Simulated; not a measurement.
AlCu3: several calculations on one system

## 1. Vibrations

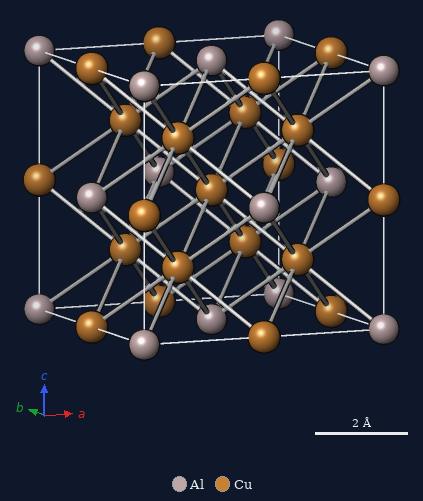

Normal modes of a crystal of AlCu$_{3}$ relaxed at 3 GPa, at the zone centre. Style: ball-and-stick. Shown: the conventional cell (4 times the calculation's cell), slightly off an axis. Lengths and directions refer to the drawn axes.

All numbers below come from an electronic-structure code, DFT PBEsol, scalar-relativistic, plane waves, PAW.

Input file:
```yaml
crystal:
  lattice:
    - [0.0, 2.8658643992, 2.8658643992]
    - [2.8658643992, 0.0, 2.8658643992]
    - [2.8658643992, 2.8658643992, 0.0]
  atoms:
    - { symbol: Al, position: [0.0, 0.0, 0.0] }
    - { symbol: Cu, position: [0.5, 0.5, 0.5] }
    - { symbol: Cu, position: [0.25, 0.25, 0.25] }
    - { symbol: Cu, position: [0.75, 0.75, 0.75] }
basis:
  ecutwfc: 420
kpoints:
  mp_grid: { grid: [12, 12, 12] }
hamiltonian:
  xc: pbesol
scf:
  occupations: { method: fermi_dirac, width: 0.15 }
output:
  eigenvalues: true
phonons:
  method: dfpt
  eigenvectors: true
```

Run as
```bash
dft run input.yaml --threads 1 --pin off --max-ram 3072MiB --backend cpu --events-out ev --progress --plain --runs-dir out
```

The frequencies depend somewhat on the k-mesh and the smearing.

Question: List the optical modes.

Answer: The calculation's cell holds 4 atoms, so there are 9 optical modes, in 3 levels. The optical modes span T₂g + 2T₁u. No level is unstable.

```csv
level,symmetry,frequency (cm⁻¹),activity
1,T₂g,170,Raman-active
2,T₁u,203,infrared-active
3,T₁u,309,infrared-active
```

In this calculation the crystal has no gap, so free carriers would screen its infrared response.

The displacement patterns (one member of each degenerate set):

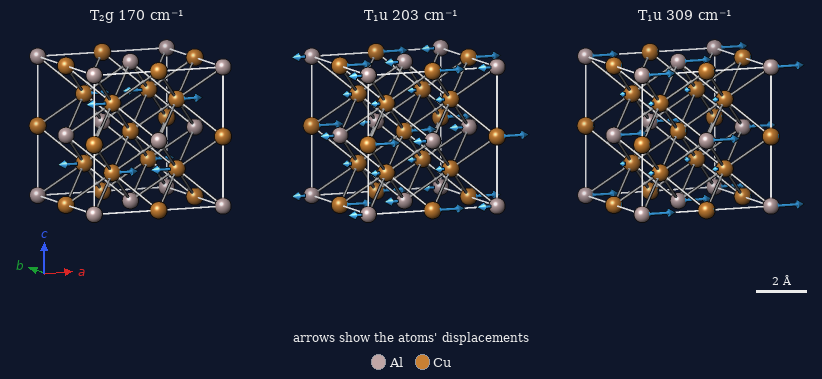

## 2. Vibrations

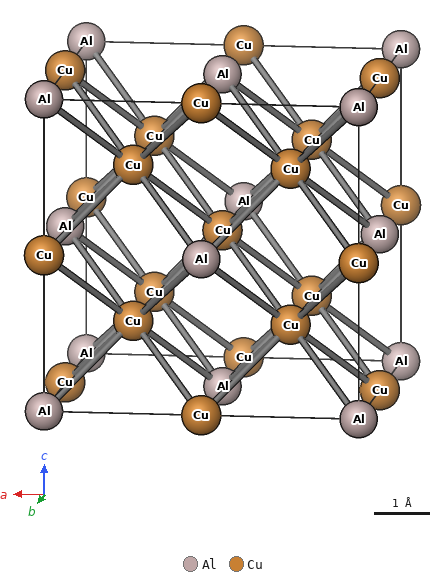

Phonons of crystalline AlCu₃ at 1.02 times its rest volume, at the zone centre. The picture is a ball-and-stick view of the conventional cell (4 times the calculation's cell), seen from a free direction. Lengths and directions refer to the drawn axes.

Method: DFT PBEsol, scalar-relativistic, plane waves, PAW.

The input:
```yaml
crystal:
  lattice:
    - [0.0, 2.9031623849, 2.9031623849]
    - [2.9031623849, 0.0, 2.9031623849]
    - [2.9031623849, 2.9031623849, 0.0]
  atoms:
    - { symbol: Al, position: [0.0, 0.0, 0.0] }
    - { symbol: Cu, position: [0.5, 0.5, 0.5] }
    - { symbol: Cu, position: [0.25, 0.25, 0.25] }
    - { symbol: Cu, position: [0.75, 0.75, 0.75] }
basis:
  ecutwfc: 420
kpoints:
  mp_grid: { grid: [12, 12, 12] }
hamiltonian:
  xc: pbesol
scf:
  occupations: { method: fermi_dirac, width: 0.15 }
output:
  eigenvalues: true
phonons:
  method: dfpt
  eigenvectors: true
```

Launched with:
```bash
dft run input.yaml --threads 1 --pin off --max-ram 3072MiB --backend cpu --events-out ev --progress --plain --runs-dir out
```

The frequencies depend somewhat on the k-mesh and the smearing.

Q: List the optical modes.

A: The calculation's cell holds 4 atoms, so there are 9 optical modes, in 3 levels. The optical modes span T₂g + 2T₁u. No level is unstable.

```csv
level,symmetry,frequency (cm⁻¹),activity
1,T₂g,154,Raman-active
2,T₁u,185,infrared-active
3,T₁u,287,infrared-active
```

In this calculation the crystal has no gap, so free carriers would screen its infrared response.

The displacement patterns (one member of each degenerate set):

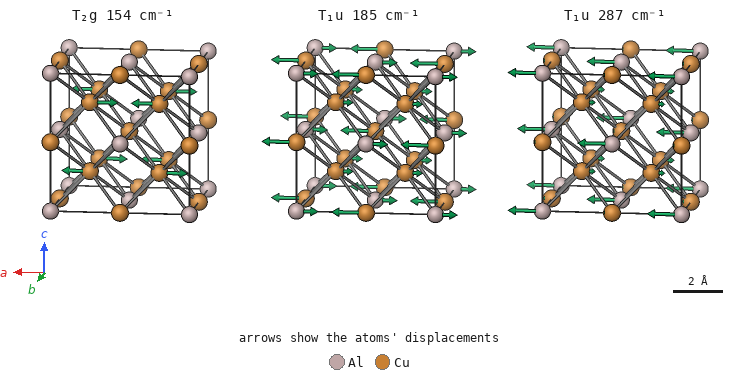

## 3. One mode

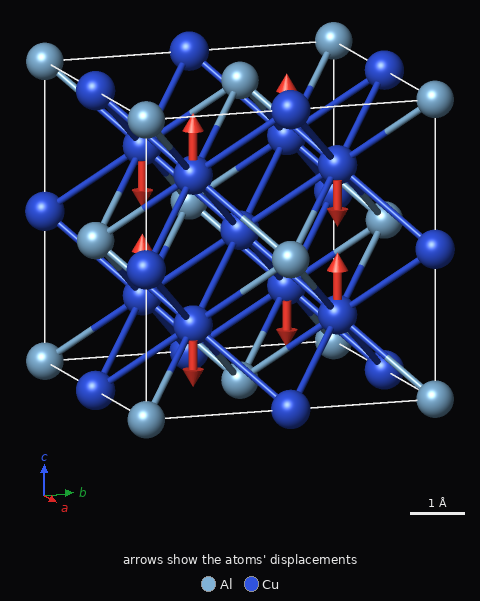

One vibrational mode of a crystal of AlCu$_{3}$ at the zone centre. The red arrows give the relative displacements of the atoms. Style: ball-and-stick. Shown: the conventional cell (4 times the calculation's cell), slightly off an axis. Lengths and directions refer to the drawn axes.

The calculation used DFT PBEsol, scalar-relativistic, plane waves, PAW.

Input file:
```yaml
crystal:
  lattice:
    - [0.0, 2.8840620794, 2.8840620794]
    - [2.8840620794, 0.0, 2.8840620794]
    - [2.8840620794, 2.8840620794, 0.0]
  atoms:
    - { symbol: Al, position: [0.0, 0.0, 0.0] }
    - { symbol: Cu, position: [0.5, 0.5, 0.5] }
    - { symbol: Cu, position: [0.25, 0.25, 0.25] }
    - { symbol: Cu, position: [0.75, 0.75, 0.75] }
basis:
  ecutwfc: 420
kpoints:
  mp_grid: { grid: [12, 12, 12] }
hamiltonian:
  xc: pbesol
scf:
  occupations: { method: fermi_dirac, width: 0.15 }
output:
  eigenvalues: true
phonons:
  method: dfpt
  eigenvectors: true
```

Run as
```bash
dft run input.yaml --threads 1 --pin off --max-ram 3072MiB --backend cpu --events-out ev --progress --plain --runs-dir out
```

The frequencies depend somewhat on the k-mesh and the smearing.

Question: Describe the mode and give its frequency.

Answer: This is the T₂g mode (triply degenerate; one member of the set is drawn) at 20.1 meV, the lowest optical level, Raman-active by symmetry. The Al and Cu (4b) atoms stay at rest; atoms of one kind move against one another, with no net shift of their sublattice.

## 4. One mode

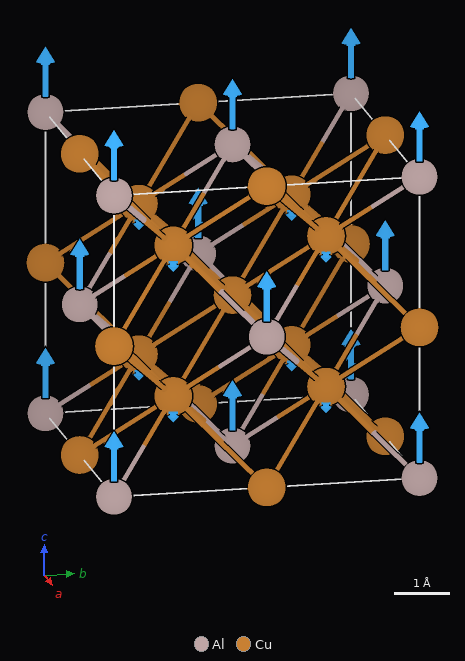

One vibrational mode of solid AlCu$_{3}$ at 0.98 times its rest volume at the zone centre. Displacements are drawn as blue arrows; their common scale and sign are arbitrary. The picture is a ball-and-stick view of the conventional cell (4 times the calculation's cell), seen slightly off an axis. Lengths and directions refer to the drawn axes.

These are results of DFT PBEsol, scalar-relativistic, plane waves, PAW, not measurements.

Input
```yaml
crystal:
  lattice:
    - [0.0, 2.8647053748, 2.8647053748]
    - [2.8647053748, 0.0, 2.8647053748]
    - [2.8647053748, 2.8647053748, 0.0]
  atoms:
    - { symbol: Al, position: [0.0, 0.0, 0.0] }
    - { symbol: Cu, position: [0.5, 0.5, 0.5] }
    - { symbol: Cu, position: [0.25, 0.25, 0.25] }
    - { symbol: Cu, position: [0.75, 0.75, 0.75] }
basis:
  ecutwfc: 420
kpoints:
  mp_grid: { grid: [12, 12, 12] }
hamiltonian:
  xc: pbesol
scf:
  occupations: { method: fermi_dirac, width: 0.15 }
output:
  eigenvalues: true
phonons:
  method: dfpt
  eigenvectors: true
```

Launched with:
```bash
dft run input.yaml --threads 1 --pin off --max-ram 3072MiB --backend cpu --events-out ev --progress --plain --runs-dir out
```

The frequencies depend somewhat on the k-mesh and the smearing.

### What mode is this, and where does it lie in the spectrum?

This is the T₁u mode (triply degenerate; one member of the set is drawn) at 38.4 meV, the highest optical level, infrared-active by symmetry. The Al and Cu (4b) sublattices move against the Cu (8c) sublattice, along c; the kinetic energy is shared as Al 78 %, Cu 22 %. In this calculation the crystal has no gap, so free carriers would screen its infrared response.

## 5. Softest mode

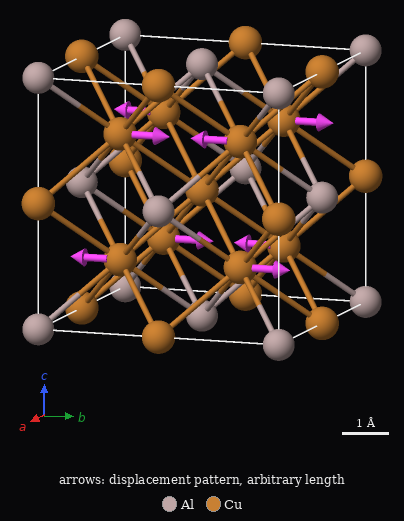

The lowest optical mode of a crystal of AlCu3 relaxed at 10 GPa, space group Fm-3m (No. 225), at the zone centre. The pink arrows give the relative displacements of the atoms. A ball-and-stick model of the conventional cell (4 times the calculation's cell), seen slightly off an axis. Lengths and directions refer to the drawn axes.

Theory: DFT PBEsol, scalar-relativistic, plane waves, PAW.

Input file:
```yaml
crystal:
  lattice:
    - [0.0, 2.8291378004, 2.8291378004]
    - [2.8291378004, 0.0, 2.8291378004]
    - [2.8291378004, 2.8291378004, 0.0]
  atoms:
    - { symbol: Al, position: [0.0, 0.0, 0.0] }
    - { symbol: Cu, position: [0.5, 0.5, 0.5] }
    - { symbol: Cu, position: [0.25, 0.25, 0.25] }
    - { symbol: Cu, position: [0.75, 0.75, 0.75] }
basis:
  ecutwfc: 420
kpoints:
  mp_grid: { grid: [14, 14, 14] }
hamiltonian:
  xc: pbesol
scf:
  occupations: { method: fermi_dirac, width: 0.15 }
output:
  eigenvalues: true
phonons:
  method: dfpt
  eigenvectors: true
```

Command:
```bash
dft run input.yaml --threads 1 --pin off --max-ram 3072MiB --backend cpu --events-out ev --progress --plain --runs-dir out
```

The frequencies depend somewhat on the k-mesh and the smearing.

> Is this crystal at a minimum with respect to the drawn distortion?

Yes: this softest mode has a real frequency, and so have all others here. That speaks for this wave vector alone: the rest of the zone isn't judged here. This is the T₂g mode (triply degenerate; one member of the set is drawn) at 5.55 THz, the lowest optical level, Raman-active by symmetry. The Al and Cu (4b) atoms stay at rest; atoms of one kind move against one another, with no net shift of their sublattice.

Run times: 5 timed runs behind this (PBEsol phonon) took 61 s to 3.6 min of wall time each (median 2.4 min), on one thread of AMD EPYC 7R43 (Zen 3) or Intel Xeon 6975P-C (Granite Rapids). The hosts were shared, and the program was a development build.
